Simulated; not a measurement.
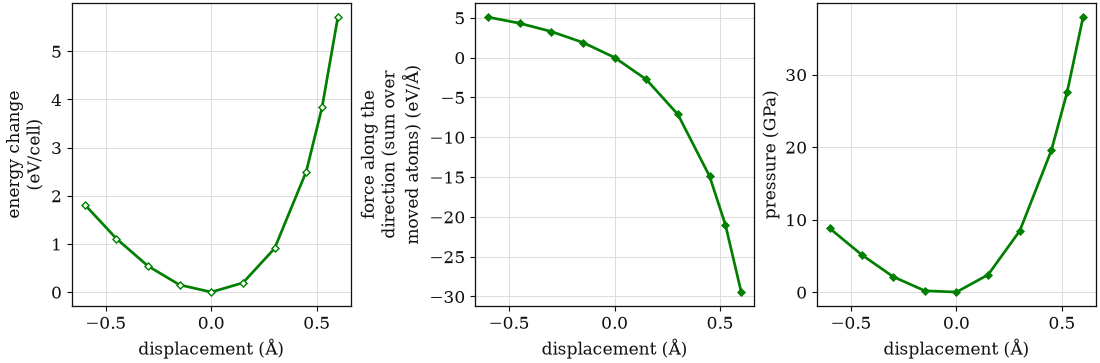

The picture above shows the energy change, force along the direction (sum over moved atoms) and pressure against displacement for ZrO₂, space group P4_2/nmc (No. 137).

Starting cell:
```xyz
6
Lattice="3.6211 0.0000 0.0000 0.0000 3.6211 0.0000 0.0000 0.0000 5.2825" Properties=species:S:1:pos:R:3 pbc="T T T"
Zr    0.0000    0.0000    0.0000
Zr    1.8105    1.8105    2.6412
O     0.0000    1.8105    1.0184
O     0.0000    1.8105    3.6596
O     1.8105    0.0000    1.6228
O     1.8105    0.0000    4.2641
```

How it was computed, with an electronic-structure code: one atom of a crystal moved along a line, all else fixed, by plane-wave density functional theory with PAW datasets, free energies less that of the undisturbed cell, pressure positive in compression; scalar-relativistic. Level: PBE, no spin polarisation.

```csv
setting,value
wave cutoff,420 eV
k mesh,6×6×4
occupations,Gaussian
smearing width,0.05 eV
k shift,"(0, 0, 0) (mesh steps)"
start,relaxed
moved atom,3
direction,"(0, -0.8716, -0.4903) (Cartesian unit vector)"
```

Question: Is the starting structure at a minimum along this coordinate?

Answer: Yes: the energy rises on both sides of the starting structure, which is therefore a minimum along this path.

Question: What does the force along the direction (sum over moved atoms) do across the range?

Answer: It falls from 5.1 eV/Å at displacement −0.600 Å to −29.4 eV/Å at 0.600 Å, and changes sign near 0.00 Å.

Question: Read off the course of the pressure.

Answer: It goes from 8.8 GPa at displacement −0.600 Å to 37.9 GPa at 0.600 Å, not monotonically, with a low of 0.0 GPa at 0.000 Å.

Question: What does the calculation give for the harmonic force constant k (E = k x²/2 near the start)?

Answer: 14.9 eV/Å².

Caveats: atoms far too close at some points of the scan.

Cost: 10 of the runs behind this (PBE single point; inputs of 6 atoms) needed 1.1 to 15 s of wall time each (median 9.7 s), on 1 to 2 threads of Arm Neoverse V1 or Intel Xeon Platinum 8488C (Sapphire Rapids). Launch command of the longest: `dft run input.yaml --threads 1 --pin off --max-ram 2560MiB --backend cpu --events-out ev --progress --plain --runs-dir out`. The hosts were shared, so the times are rough. The program was a development build.
